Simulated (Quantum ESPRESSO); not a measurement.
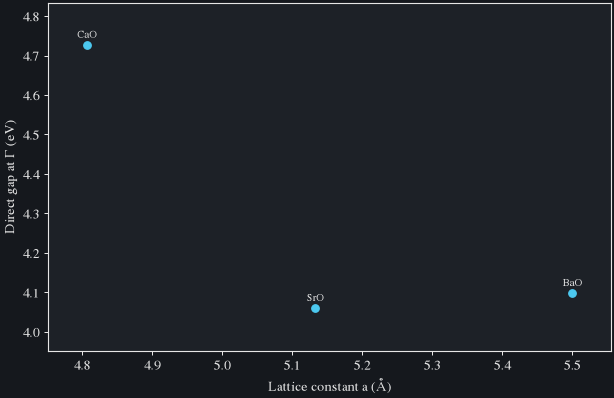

Direct gap at Γ, for three rocksalt crystals against the lattice constant, each in its database cell. All by Quantum ESPRESSO with PBE, without spin-orbit coupling, no moments; potentials: SSSP 1.3 efficiency PBE (CaO); PseudoDojo 0.4.1 SR PBE standard (SrO and BaO).

How does the value at Γ change from Ca to Ba?

Answer. CaO 4.73, SrO 4.06 and BaO 4.10 eV: it falls by 0.63 eV overall, and SrO and BaO lie too close to rank.

| compound | a (Å) | k mesh | Γ (eV) | smallest gap found (eV) |
| --- | --- | --- | --- | --- |
| CaO | 4.807 | 10×10×10 | 4.73 | 3.65 |
| SrO | 5.133 | 9×9×9 | 4.06 | 3.32 |
| BaO | 5.500 | 8×8×8 | 4.10 | 1.94 |

LDA, GGA and most meta-GGA functionals understate gaps. CaO: the cell is a database's computed one. BaO: this release of the barium file is off. BaO: spin-orbit coupling is left out, which matters for Ba. The cells aren't all at rest for this functional, so they lie at different pressures. In CaO, SrO and BaO the smallest gap is indirect or lies off these points.

Wall time of the runs with 2 atoms in the input: PBE single point, 16 s; PBE band structure (2 runs), 64 to 70 s each. They ran on one thread of Arm Neoverse V1 or Intel Xeon Platinum 8375C (Ice Lake). The times give a sense of scale, and aren't a controlled comparison. The hosts were shared with other jobs, which can slow a run. The version of Quantum ESPRESSO was 7.5.
